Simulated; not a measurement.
# A series of single points on Ti3Al5

System: Ti3Al5 (8 atoms in the cell).
Method: DFT PBEsol, scalar-relativistic, plane waves, PAW, no spin polarisation.

The 5 runs differ only in the geometry, by a strain of the cell at fixed fractional positions. Against run 3, the strain is εzz = η. The structure derives from a Materials Project entry.

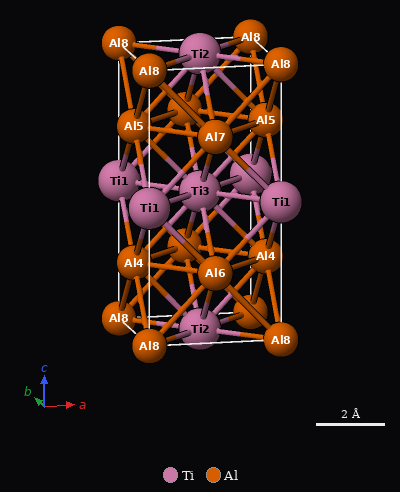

Figure 1. The structure of run 3 (ball-and-stick view of the cell of the calculation, seen slightly off an axis; atoms are numbered from 1 in the order of the input). An atom can appear more than once, as a periodic image.

## Input of run 3
```yaml
crystal:
  lattice:
    - [3.980377498, 0.0, 0.0]
    - [0.0, 3.980377498, 0.0]
    - [0.0, 0.0, 8.2968849545]
  atoms:
    - { symbol: Ti, position: [0.0, 0.0, 0.5] }
    - { symbol: Ti, position: [0.5, 0.5, 0.0] }
    - { symbol: Ti, position: [0.5, 0.5, 0.5] }
    - { symbol: Al, position: [0.0, 0.5, 0.2523516174] }
    - { symbol: Al, position: [0.0, 0.5, 0.7476483826] }
    - { symbol: Al, position: [0.5, 0.0, 0.2523516174] }
    - { symbol: Al, position: [0.5, 0.0, 0.7476483826] }
    - { symbol: Al, position: [0.0, 0.0, 0.0] }
basis:
  ecutwfc: 420
kpoints:
  mp_grid: { grid: [10, 10, 6] }
hamiltonian:
  xc: pbesol
scf:
  occupations: { method: gaussian, width: 0.15 }
output:
  forces: true
  stress: true
  eigenvalues: true
```

Command:
```bash
dft run input.yaml --threads 2 --pin off --max-ram 5120MiB --backend cpu --events-out ev --progress --plain --runs-dir out
```

Lattice vectors (Å) and fractional positions of run 3:
```
   3.980377    0.000000    0.000000
   0.000000    3.980377    0.000000
   0.000000    0.000000    8.296885
Ti  0.000000  0.000000  0.500000
Ti  0.500000  0.500000  0.000000
Ti  0.500000  0.500000  0.500000
Al  0.000000  0.500000  0.252352
Al  0.000000  0.500000  0.747648
Al  0.500000  0.000000  0.252352
Al  0.500000  0.000000  0.747648
Al  0.000000  0.000000  0.000000
```

Run 2 differs from it as follows:
```diff
-    - [0.0, 0.0, 8.2968849545]
+    - [0.0, 0.0, 8.0894628306]
```

## Results, with one run withheld

```csv
run,strain parameter η (%),"free energy per atom, from the lowest run given (meV)",pressure (GPa)
1,−5.0000,6.13,0.38
2,−2.5000,?,?
3,0.0000,0.00,−5.18
4,2.5000,13.92,−7.41
5,5.0000,38.09,−9.30
```

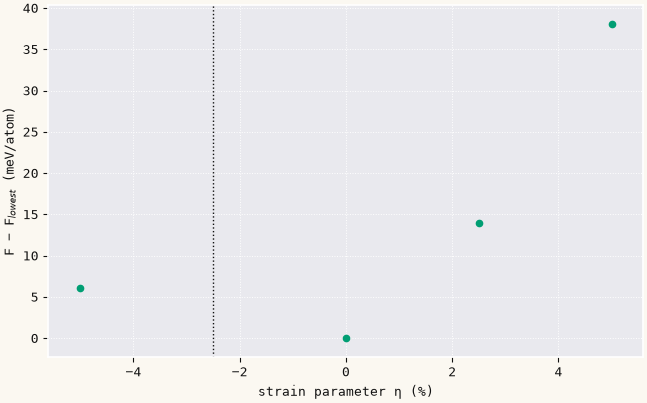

Figure 2. Free energy per atom of the runs given; the dotted line marks run 2.

Estimate the energy of run 2 from the others.

A quadratic polynomial in the coordinate, fitted to the 4 runs given, misses them by at most 0.23 meV per atom. With x = η − 0.6250, it reads F = 2.5236 + 4.3059 x + 0.87855 x² (meV per atom). At run 2 it gives −2.35 meV per atom, and the run itself gives −2.80. The fit has its minimum at η = −1.8256 %.

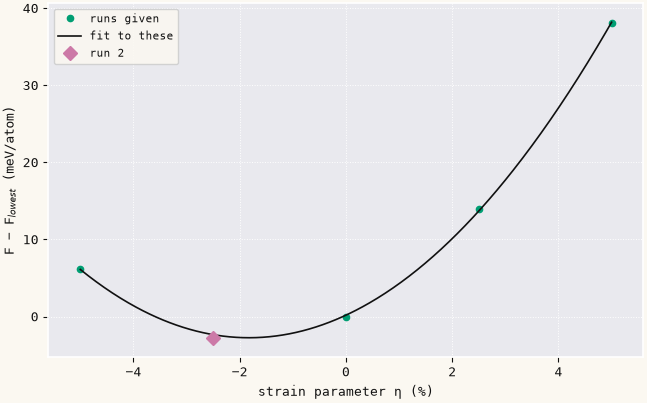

Figure 3. The fit and the withheld run.

## Output, shortened to warnings, some set-up lines, iterations and results (run 2)
```
Basis set: ecut = 420 eV, 2499 PW (Γ), exchange–correlation on 54×54×120 points (8 copies of the dense FFT grid, shifted against one another)
Symmetry: 16 space group operations
k-points: 84 of 600
Initial density: superposition of atomic densities (neutral atoms: chi_scale 0, normalization atom), corrected by the library's trained network
[...]
SCF iter   1: F=—  HF=-10047.634893 eV  |F-HF|=—  |Δ(HF+E_count)|=         —  Δρ=1.25e-2  dr2=6.52e-1  ethr=1.77e-3  ⟨swp⟩=6.3  Hψ=12935  notcnv=0
SCF iter   2: F=—  HF=-10047.602995 eV  |F-HF|=—  |Δ(HF+E_count)|=   3.19e-2  Δρ=5.47e-3  dr2=1.50e-1  ethr=1.28e-3  ⟨swp⟩=1.9  Hψ=3681  notcnv=0  defer=8
SCF iter   3: F=—  HF=-10047.594045 eV  |F-HF|=—  |Δ(HF+E_count)|=   8.95e-3  Δρ=7.60e-4  dr2=1.14e-3  ethr=2.95e-4  ⟨swp⟩=2.0  Hψ=2891  notcnv=0  defer=8
SCF iter   4: F=—  HF=-10047.593886 eV  |F-HF|=—  |Δ(HF+E_count)|=   1.59e-4  Δρ=1.74e-4  dr2=1.58e-4  ethr=2.24e-6  ⟨swp⟩=2.0  Hψ=3559  notcnv=0  defer=8
SCF iter   5: F=—  HF=-10047.593865 eV  |F-HF|=—  |Δ(HF+E_count)|=   2.08e-5  Δρ=4.80e-5  dr2=5.13e-6  ethr=3.10e-7  ⟨swp⟩=2.0  Hψ=3447  notcnv=0  defer=8
SCF iter   6: F=—  HF=-10047.593823 eV  |F-HF|=—  |Δ(HF+E_count)|=   4.19e-5  Δρ=1.45e-5  dr2=3.28e-7  ethr=1.01e-8  ⟨swp⟩=2.2  Hψ=4133  notcnv=0  defer=110
SCF iter   7: F=-10047.593823 eV  HF=-10047.593823 eV  |F-HF|=8.71e-9  |Δ(HF+E_count)|=   6.74e-8  Δρ=2.87e-6  dr2=1.30e-8  ethr=1.96e-10  ⟨swp⟩=9.3  Hψ=11591  notcnv=0
SCF 1 converged in 7 iterations: F = -10047.593823 eV  dr2 = 1.30e-8
SCF converged after 7 iterations
Free energy (F): -10047.593823 eV
Harris-Foulkes:  -10047.593823 eV  (|F-HF|=8.71e-9)
Internal energy: -10047.519578 eV  (E = F + TS)
E sigma→0 (E₀):  -10047.556700 eV
Entropy (-TS):   -0.074245 eV (-9.281 meV/atom)
Fermi energy:    10.322406 eV
--- Per-component energies (eV) ---
  E_band       = -486.526193
  E_kinetic    = 936.611555
  E_local      = -3655.801966  (includes V_loc(G=0)·N_el)
  E_nonlocal   = 82.572053
  E_hartree    = 1597.804576
  E_xc         = -489.302065
  E_vxc        = -513.164206  (∫ρ·V_xc dr)
  E_paw        = -5343.336983  (= ΣΔE_a)
  E_vpaw       = -532.356493  (= ΣTr[D̂ρ^β])
  E_aug_tail   = 0.000351  (compensation charges beyond the density's cutoff)
  E_ewald      = -3176.580946
  E_core_change = 0.513848  (= ΣΔE_core)
  E_smearing   = -0.074245  (= −TS)
  E_closure    = -0.000000  (closes the sum)
  Σ components = -10047.593823   (vs F -10047.593823, Δ=0.00e0)
--- Forces (eV/Å), atoms counted from 1 ---
  atom   1  Ti     0.00000000     0.00000000     0.00000000
  atom   2  Ti     0.00000000     0.00000000     0.00000000
  atom   3  Ti     0.00000000     0.00000000     0.00000000
  atom   4  Al     0.00000000     0.00000000     0.06098816
  atom   5  Al     0.00000000     0.00000000    -0.06098816
  atom   6  Al     0.00000000     0.00000000     0.06098816
  atom   7  Al     0.00000000     0.00000000    -0.06098816
  atom   8  Al    -0.00000000     0.00000000     0.00000000
  max |Σ_I F_I| component: 1.39e-17 eV/Å
--- Stress (GPa, compression-positive) ---
       -4.466082       0.000000       0.000000
        0.000000      -4.466082       0.000000
        0.000000       0.000000       1.161744
  P = ⅓ Tr σ = -2.5901 GPa (-25.901 kbar)
```

Time and hardware: 5 timed runs behind this (PBEsol single point; inputs of 8 atoms) needed 9.6 to 11 s of wall time each (median 9.8 s), on 2 threads of Intel Xeon Platinum 8375C (Ice Lake). The hosts were shared, so the times are rough. The program was a development build.
